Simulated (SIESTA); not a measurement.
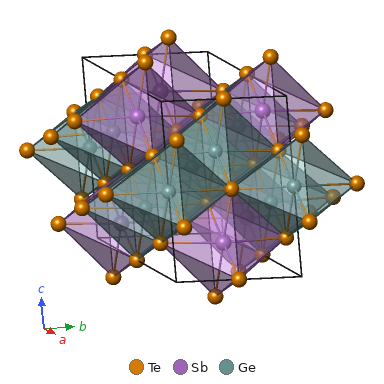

System: Ge₃Sb₂Te₆, space group C2/m (No. 12). The picture shows the conventional cell.

Structure:
```
Te Sb Ge
1.0
     6.78022   -3.04807    0.00000
     6.78022    3.04807    0.00000
    -2.64222    0.00000    8.15466
Te Sb Ge
6 2 3
Direct
  0.83470 0.83470 0.17572
  0.83240 0.83240 0.65598
  0.50000 0.50000 0.00000
  0.16530 0.16530 0.82428
  0.50000 0.50000 0.50000
  0.16760 0.16760 0.34402
  0.66709 0.66709 0.83697
  0.33291 0.33291 0.16303
  0.32864 0.32864 0.66826
  0.00000 0.00000 0.50000
  0.67136 0.67136 0.33175
```

Calculation (SIESTA 5.4.2): DFT in numerical atomic orbitals with pseudopotentials, no spin polarisation; energies at scaled volumes of the given cell, shape and fractions fixed, counted from the fit's minimum, third-order Birch-Murnaghan fit. Level: LDA.

k mesh 4×4×3; occupations Fermi–Dirac; smearing width 0.05 eV; potentials PseudoDojo 0.4 standard, converted to PSML, two zetas on semicore shells; program settings basis DZP, mesh cutoff 800 Ry.

Predict the energy and pressure against volume. The volume takes the values 28.80, 29.42, 30.03, 30.64, 31.25, 31.87, 32.48 Å³/atom.

A third-order Birch–Murnaghan fit gives V0 = 29.23 Å³/atom, B0 = 55.9 GPa and B′ = 4.7. The energy is 1.12 meV/atom at volume 28.80 Å³/atom and 51.68 meV/atom at 32.48 Å³/atom; the lowest computed point is at volume 29.42 Å³/atom (0.20 meV/atom), and no other minimum shows. The pressure falls from 0.85 GPa at volume 28.80 Å³/atom to −4.61 GPa at 32.48 Å³/atom, and changes sign near 29.24 Å³/atom.

```json
{"volume (Å³/atom)": "28.80", "energy (meV/atom)": "1.12", "pressure (GPa)": "0.85"}
{"volume (Å³/atom)": "29.42", "energy (meV/atom)": "0.20", "pressure (GPa)": "-0.35"}
{"volume (Å³/atom)": "30.03", "energy (meV/atom)": "3.63", "pressure (GPa)": "-1.41"}
{"volume (Å³/atom)": "30.64", "energy (meV/atom)": "10.89", "pressure (GPa)": "-2.36"}
{"volume (Å³/atom)": "31.25", "energy (meV/atom)": "21.56", "pressure (GPa)": "-3.20"}
{"volume (Å³/atom)": "31.87", "energy (meV/atom)": "35.27", "pressure (GPa)": "-3.95"}
{"volume (Å³/atom)": "32.48", "energy (meV/atom)": "51.68", "pressure (GPa)": "-4.61"}
```

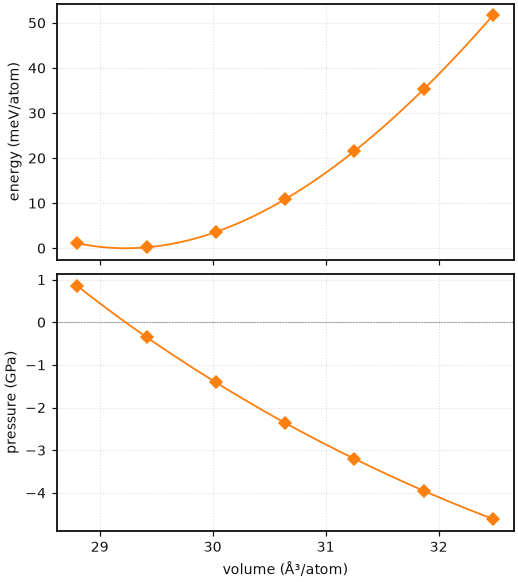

Caveats: mulliken charges of long orbitals; the atomic fractions, and in a volume scan the shape, are frozen while scaling, which makes layered, chain and framework solids too stiff.

The LDA equation of state behind this (11 atoms in its input) needed 27 min on one thread of Intel Xeon 6975P-C (Granite Rapids). The host was shared with other jobs, which can slow a run.
